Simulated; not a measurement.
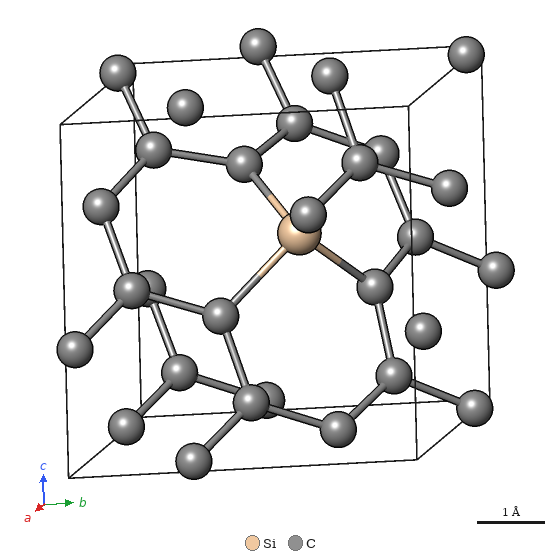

The crystal in a ball-and-stick representation, seen slightly off an axis. Thin lines show the supercell, with boundary atoms drawn in all their periodic places. The host is C, in a cell of 18 sites, and the cell is neutral.

**Name the defect and give its surroundings.**

Silicon on a carbon site (a substitutional impurity). It is bonded to three C in a trigonal pyramidal arrangement at about 1.7 Å.

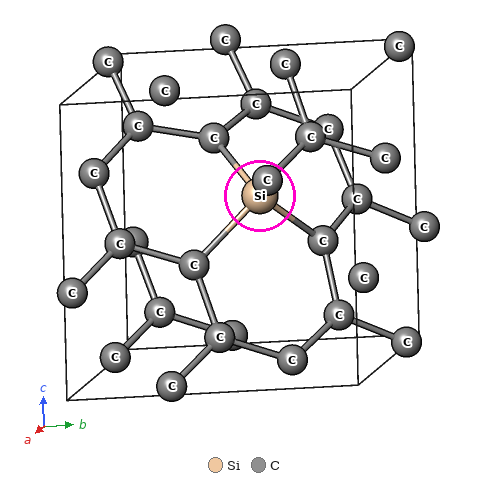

The same cell with a ring at the defect's site.

The atoms were relaxed in the host's cell with DFT PBE+D3(BJ), scalar-relativistic, plane waves, PAW.

Run time: a run of the PBE+D3(BJ) relaxation behind this took 2.4 min of wall time on 4 threads of Intel Xeon Platinum 8124M (Skylake/Cascade Lake). Shared machine; development build.
